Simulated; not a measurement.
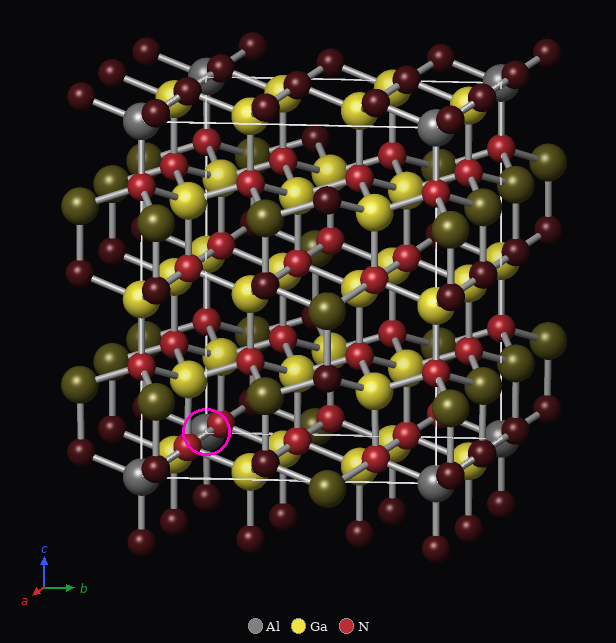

Ball-and-stick representation of a periodic structure, projected slightly off an axis. Atoms at the boundary of the cell (the run's own, in a reduced setting) (the box) are drawn once for each face, edge or corner they touch. Atoms just outside the outline that bond to atoms inside are added, in fainter colours.

Cell constants: a = 6.360 Å, b = 8.413 Å, c = 10.332 Å, α = 90.00°, β = 90.00°, γ = 100.89°.

The composition is AlGa$_{23}$N$_{24}$.

### How many neighbours does Ga have, and of what kind?

Each Ga has four N in a tetrahedral arrangement at about 1.9 Å.

### Is the bonded network molecular, chain-like, layered or three-dimensional?

The bonds build a three-dimensional framework.

The structure was taken from a structure as deposited in the Crystallography Open Database, repeated into a supercell with a point defect put in. The atoms were relaxed in a fixed cell with the program, DFT, PBE, plane-wave PAW, scalar-relativistic, frozen cores.

At this level of theory the cell isn't at rest (compressed, at 7 GPa), so its distances can differ from those at equilibrium, the more so the softer the solid.

Run time: the run behind this (48 atoms in its input) needed 5.6 min of wall time on 4 threads of Intel Xeon Platinum 8259CL (Skylake/Cascade Lake), with a peak memory of 4.6 GiB. The host was shared, so the time is rough. The program was a development build.
